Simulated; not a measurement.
## A series of single points on AlCu$_{3}$

System: AlCu$_{3}$ (4 atoms in the cell).
Method: DFT LDA, scalar-relativistic, plane waves, PAW, PAW set soft_1, no spin polarisation.

The 7 runs differ only in the geometry, by an even scaling of the cell at fixed fractional positions. The structure derives from a Materials Project entry.

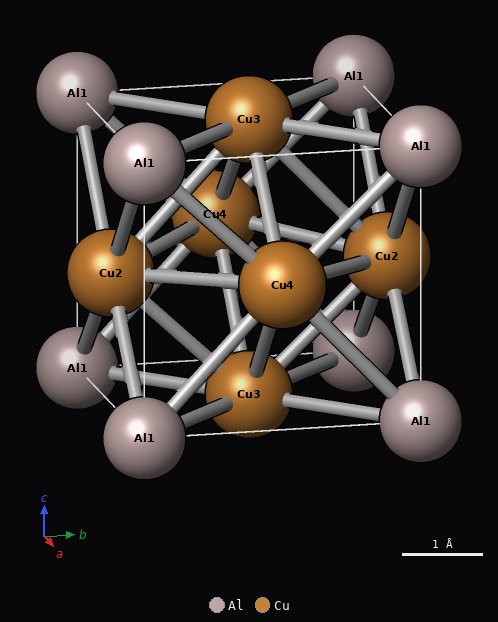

Figure 1. The structure of run 4 (ball-and-stick view of the cell of the calculation, set on other vectors, seen slightly off an axis; atoms are numbered from 1 in the order of the input). An atom can appear more than once, as a periodic image.

**Input of run 4**
```yaml
crystal:
  lattice:
    - [3.589025834, 0.0, 0.0]
    - [0.0, 3.589025834, 0.0]
    - [0.0, 0.0, 3.589025834]
  atoms:
    - { symbol: Al, position: [0.0, 0.0, 0.0] }
    - { symbol: Cu, position: [0.5, 0.4732517947, 0.0] }
    - { symbol: Cu, position: [0.5, 0.0, 0.5] }
    - { symbol: Cu, position: [0.0, 0.5267482053, 0.5] }
basis:
  ecutwfc: 520.0
kpoints:
  mp_grid: { grid: [12, 12, 12] }
hamiltonian:
  xc: lda
  pseudopotentials: { kind: paw, paw: { folder: soft_1 } }
scf:
  occupations: { method: gaussian, width: 0.15 }
output:
  forces: true
  stress: true
  eigenvalues: true
```

Command:
```bash
dft run input.yaml --threads 2 --pin off --max-ram 4096MiB --backend cpu --events-out ev --progress --plain --runs-dir out
```

Run 2 differs from it as follows:
```diff
-    - [3.589025834, 0.0, 0.0]
-    - [0.0, 3.589025834, 0.0]
-    - [0.0, 0.0, 3.589025834]
+    - [3.5290891026, 0.0, 0.0]
+    - [0.0, 3.5290891026, 0.0]
+    - [0.0, 0.0, 3.5290891026]
```

**Results, with one run withheld**

| run | volume per atom (Å³) | free energy per atom, from the lowest run given (meV) | pressure (GPa) |
| --- | --- | --- | --- |
| 1 | 10.712 | 41.82 | 16.13 |
| 2 | 10.988 | ? | ? |
| 3 | 11.272 | 5.30 | 5.27 |
| 4 | 11.558 | 0.00 | 0.79 |
| 5 | 11.848 | 2.25 | −3.17 |
| 6 | 12.146 | 11.52 | −6.69 |
| 7 | 12.446 | 26.97 | −9.74 |

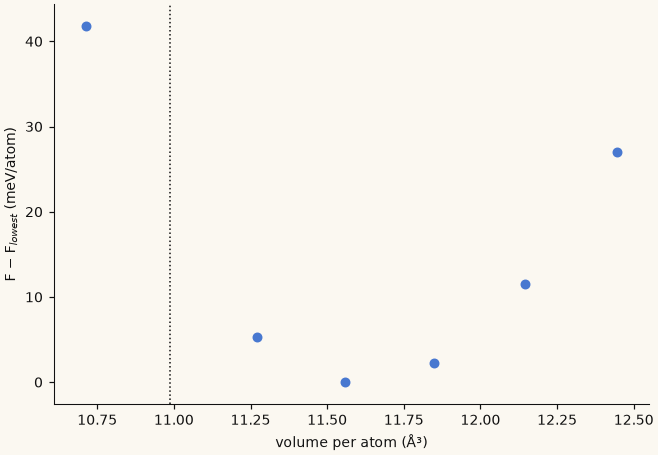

Figure 2. Free energy per atom of the runs given; the dotted line marks run 2.

Estimate the energy of run 2 from the others.

A cubic polynomial in V^(−2/3) (the Birch–Murnaghan form), fitted to the 6 runs given, misses them by at most 0.01 meV per atom. With x = V^(−2/3) − 0.19470 Å⁻², it reads F = −0.095034 − 223.14 x + 3.539e+05 x² + 6.4678e+05 x³ (meV per atom). At run 2 it gives 19.08 meV per atom, and the run itself gives 19.09. The slope of the fit gives a pressure −dF/dV of 10.40 GPa there, and the run prints 10.40 GPa. The fit has its minimum at 11.612 Å³ per atom, where V d²F/dV² gives 165 GPa. Cell shape and fractional positions are held, so this is the stiffness under even scaling; the relaxed bulk modulus wasn't computed.

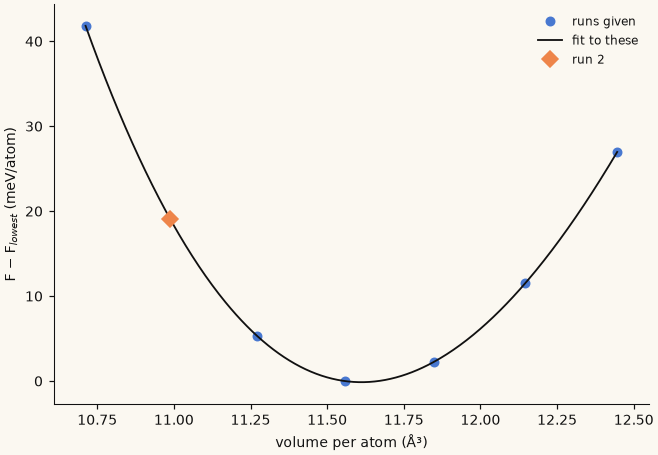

Figure 3. The fit and the withheld run.

**Output, shortened to warnings, some set-up lines, iterations and results (run 2)**
```
Warning: [file] the record states the generating functional pbe (its physics header spells it `PBE`), which answers neither for hamiltonian.xc's functional nor for the lda family's — results may be inconsistent (PPs are generated against a specific XC)
Warning: [file] the record states the generating functional pbe (its physics header spells it `PBE`), which answers neither for hamiltonian.xc's functional nor for the lda family's — results may be inconsistent (PPs are generated against a specific XC)
Basis set: ecut = 520 eV, 1213 PW (Γ)
Symmetry: 8 space group operations
k-points: 196 of 1728 (time reversal used)
Initial density: superposition of atomic densities (chi_scale 0.1, normalization cell, long waves kept (reshape's long-wave potential 0.00 eV rms))
[...]
SCF iter   1: F=—  HF=-20186.372794 eV  |F-HF|=—  |Δ(HF+E_count)|=         —  Δρ=3.50e-1  dr2=3.40e1  ethr=3.10e-3  ⟨swp⟩=4.9  Hψ=24271  notcnv=0  defer=8
SCF iter   2: F=—  HF=-20181.728772 eV  |F-HF|=—  |Δ(HF+E_count)|=    4.64e0  Δρ=8.96e-2  dr2=3.04e0  ethr=3.10e-3  ⟨swp⟩=2.4  Hψ=15529  notcnv=0  defer=243
SCF iter   3: F=—  HF=-20180.882616 eV  |F-HF|=—  |Δ(HF+E_count)|=   8.46e-1  Δρ=5.52e-2  dr2=1.21e0  ethr=3.10e-3  ⟨swp⟩=2.0  Hψ=9526  notcnv=0  defer=260
SCF iter   4: F=—  HF=-20180.669404 eV  |F-HF|=—  |Δ(HF+E_count)|=   2.13e-1  Δρ=1.16e-2  dr2=6.50e-2  ethr=2.02e-3  ⟨swp⟩=2.1  Hψ=10473  notcnv=0  defer=260
SCF iter   5: F=—  HF=-20180.706611 eV  |F-HF|=—  |Δ(HF+E_count)|=   3.72e-2  Δρ=1.87e-3  dr2=1.38e-3  ethr=1.08e-4  ⟨swp⟩=2.0  Hψ=12908  notcnv=0  defer=259
SCF iter   6: F=—  HF=-20180.709437 eV  |F-HF|=—  |Δ(HF+E_count)|=   2.83e-3  Δρ=8.49e-4  dr2=5.50e-4  ethr=2.31e-6  ⟨swp⟩=2.0  Hψ=12770  notcnv=0  defer=259
SCF iter   7: F=—  HF=-20180.709330 eV  |F-HF|=—  |Δ(HF+E_count)|=   1.07e-4  Δρ=2.74e-4  dr2=4.34e-5  ethr=9.17e-7  ⟨swp⟩=2.0  Hψ=10310  notcnv=0  defer=259
SCF iter   8: F=—  HF=-20180.709305 eV  |F-HF|=—  |Δ(HF+E_count)|=   2.44e-5  Δρ=3.13e-4  dr2=2.71e-5  ethr=7.23e-8  ⟨swp⟩=2.0  Hψ=10323  notcnv=0  defer=259
SCF iter   9: F=—  HF=-20180.709297 eV  |F-HF|=—  |Δ(HF+E_count)|=   8.73e-6  Δρ=3.47e-5  dr2=3.43e-7  ethr=4.51e-8  ⟨swp⟩=2.0  Hψ=9873  notcnv=0  defer=259
SCF iter  10: F=-20180.709297 eV  HF=-20180.709297 eV  |F-HF|=2.76e-8  |Δ(HF+E_count)|=   4.74e-8  Δρ=9.33e-6  dr2=2.62e-8  ethr=1.67e-10  ⟨swp⟩=9.6  Hψ=32703  notcnv=0
SCF 1 converged in 10 iterations: F = -20180.709297 eV  dr2 = 2.62e-8
SCF converged after 10 iterations
Free energy (F): -20180.709297 eV
Harris-Foulkes:  -20180.709297 eV  (|F-HF|=2.76e-8)
Internal energy: -20180.698343 eV  (E = F + TS)
E sigma→0 (E₀):  -20180.703820 eV
Entropy (-TS):   -0.010953 eV (-2.738 meV/atom)
Fermi energy:    16.581212 eV
--- Per-component energies (eV) ---
  E_band       = -1094.562184
  E_kinetic    = 822.612642
  E_local      = -14846.927981  (includes V_loc(G=0)·N_el)
  E_nonlocal   = 2682.542534
  E_hartree    = 6387.527533
  E_xc         = -250.319890
  E_vxc        = -305.517762  (∫ρ·V_xc dr)
  E_paw        = -5677.000708  (= ΣΔE_a)
  E_vpaw       = -2222.335787  (= ΣTr[D̂ρ^β])
  E_aug_tail   = 0.000980  (compensation charges beyond the density's cutoff)
  E_ewald      = -9300.538153
  E_core_change = 1.404699  (= ΣΔE_core)
  E_smearing   = -0.010953  (= −TS)
  E_closure    = -0.000000  (closes the sum)
  Σ components = -20180.709297   (vs F -20180.709297, Δ=0.00e0)
--- Forces (eV/Å), atoms counted from 1 ---
  atom   1  Al    -0.00000000     0.00000000     0.00000000
  atom   2  Cu     0.00000000     0.78390656     0.00000000
  atom   3  Cu    -0.00000000     0.00000000     0.00000000
  atom   4  Cu     0.00000000    -0.78390656     0.00000000
  max |Σ_I F_I| component: 1.73e-17 eV/Å
--- Stress (GPa, compression-positive) ---
       10.348741       0.000000       0.000000
        0.000000      10.510887       0.000000
        0.000000       0.000000      10.348741
  P = ⅓ Tr σ = 10.4028 GPa (104.028 kbar)
```

The program warns: the PAW datasets were made with another functional.

Timing: 7 timed runs behind this (LDA single point; inputs of 4 atoms) took 25 to 34 s of wall time each (median 33 s), on 2 threads of Arm Neoverse V1. The hosts were shared with other jobs. The program was a development build.
